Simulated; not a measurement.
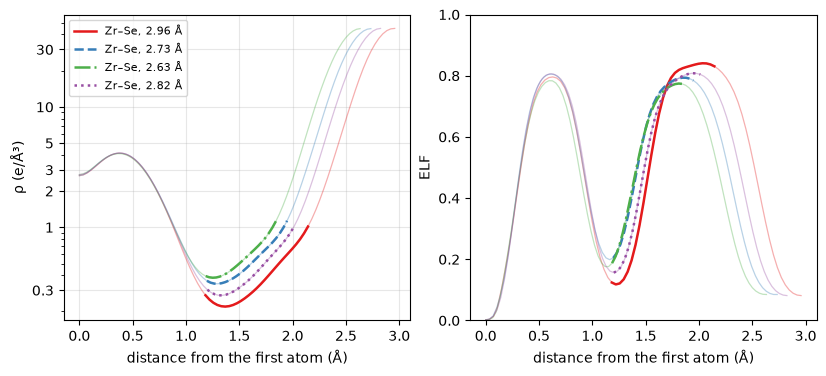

Figure. Zr₃Se₄. Valence electron density and electron localisation function along straight lines between neighbouring atoms. Thin, pale parts lie inside the atomic spheres.

Space group Amm2; a structure taken from a database or generated by program, which may or may not match a known phase; not relaxed (largest force 0.3 eV/Å); computed pressure about −6 GPa in this cell.

Computed with DFT LDA, scalar-relativistic, plane waves, PAW.

The density is the valence pseudo-density of a PAW calculation; it isn't the true density close to the nuclei.

What can be read from the curves?

Zr–Se (2.96 Å): ρ at the midpoint is about 0.23 e/Å³; the ELF is about 0.40 at the midpoint.
Zr–Se (2.73 Å): the density is about 0.35 e/Å³ at the midpoint; the ELF is about 0.40 at the midpoint.
Zr–Se (2.63 Å): ρ at the midpoint is about 0.39 e/Å³; the ELF is about 0.35 at the midpoint.
Zr–Se (2.82 Å): the density is about 0.28 e/Å³ at the midpoint; the ELF is about 0.35 at the midpoint.

Time and hardware: the LDA single point behind this (7 atoms in its input) needed 2.9 min (wall time) on one thread of AMD EPYC 9R45 (Zen 5), with a peak memory of 1.2 GiB. The host was shared, and the program was a development build.
